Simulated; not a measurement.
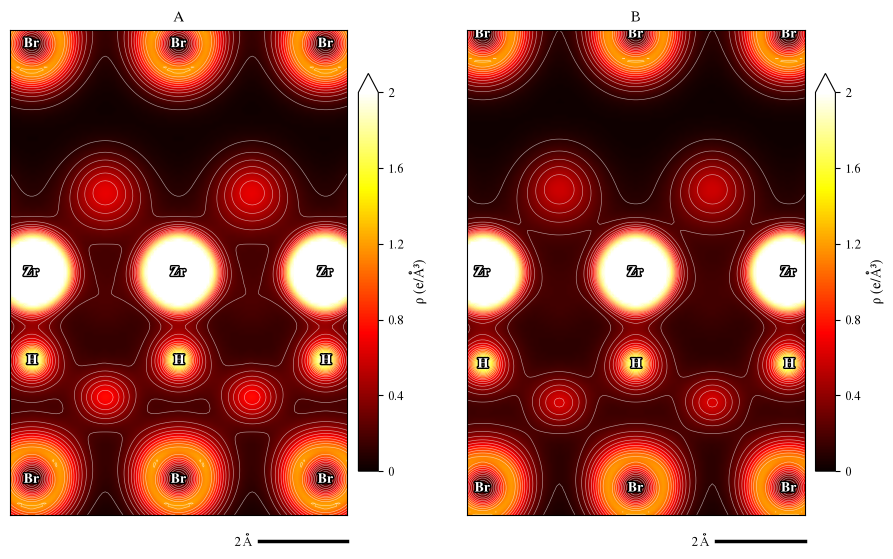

ZrHBr. The valence electron density of two cells that differ in size, on the (010) plane of each (indices in the axes of the calculation cell), at one length scale and on one colour scale; one has 15.6 and the other 17.6 Å³ an atom.

Computed with DFT r2SCAN, scalar-relativistic, plane waves, PAW.

The density is the valence pseudo-density of a PAW calculation; it isn't the true density close to the nuclei.

The larger cell:

```xyz
6
Lattice="3.4524 0.0000 0.0000 -1.7262 2.9899 0.0000 0.0000 0.0000 10.2326" Properties=species:S:1:pos:R:3 pbc="T T T"
Zr    0.0000    1.9932    6.5897
Zr    1.7262    0.9966    3.6429
H     0.0000    1.9932    4.5190
H     1.7262    0.9966    5.7136
Br    0.0000    1.9932    1.7274
Br    1.7262    0.9966    8.5053
```

The smaller cell: a = 3.313 Å, b = 3.313 Å, c = 9.819 Å, α = 90.00°, β = 90.00°, γ = 120.00°.

Question: Which panel shows the smaller cell, and what does the compression change?

Answer: Panel A is the smaller cell, by 12 % in volume. From the larger cell to the smaller, Zr–H goes from 2.07 to 1.99 Å, and the density at its midpoint from 0.56 to 0.69 e/Å³; the pressure goes from −1.4 to 12 GPa.

Time and hardware: of two timed runs behind this (r2SCAN single point; inputs of 6 atoms), the shorter needed 14 s of wall time and the longer 18 s, on one thread (processor not recorded). Launch command: `dft run input.yaml --threads 1 --pin off --max-ram 1331MiB --backend cpu --events-out ev --progress --plain --runs-dir out`. The program was a development build.
